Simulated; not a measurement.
Read the following structure.

```xyz
8
Lattice="4.6200 0.0000 0.0000 0.0000 4.6200 0.0000 0.0000 0.0000 4.6200" Properties=species:S:1:pos:R:3 pbc="T T T"
Hf    2.3100    0.0000    0.0000
B     0.0000    0.0000    0.0000
Hf    2.3100    2.3100    2.3100
B     0.0000    2.3100    2.3100
Hf    0.0000    0.0000    2.3100
B     2.3100    0.0000    2.3100
Hf    0.0000    2.3100    0.0000
B     2.3100    2.3100    0.0000
```

**What crystal do these data define?**

Chemical formula HfB. Its lattice is face-centred cubic, its space group Fm-3m (No. 225). The prototype is rock salt (NaCl type). Atoms per cell: 8 (4 Hf, 4 B). Hf is coordinated by six B in an octahedral arrangement at 2.31 Å. B is coordinated by six Hf in an octahedral arrangement at 2.31 Å. Some metal-metal contacts may not be counted. The bonds build a three-dimensional framework.

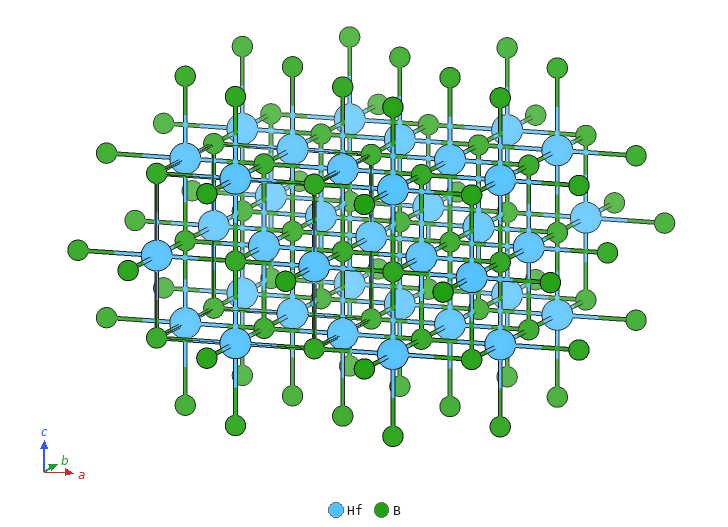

The figure gives a ball-and-stick picture of the atoms, viewed slightly off an axis. Shown are 2×2×1 repeats of the conventional unit cell, one of them outlined in solid lines. A few atoms beyond the faces are included.

Provenance: a structure as deposited in the Crystallography Open Database. Earlier steps of the study, as a rule a relaxation of our own, may have changed the cell and positions, so they can lie some per cent off the listed ones. It was run through an electronic-structure code as a DFT input.

At this level of theory the run's own cell isn't at rest (compressed, at 30 GPa), so its distances can differ from those at equilibrium, the more so the softer the solid.

The run behind this (2 atoms in its input) needed 48 s on one thread of Arm Neoverse V1, with a peak memory of 0.62 GiB. Command: `dft run input.yaml --threads 1 --pin off --max-ram 2048MiB --backend cpu --events-out ev --progress --plain --runs-dir out`. The host was shared, so the time is rough. The program was a development build.
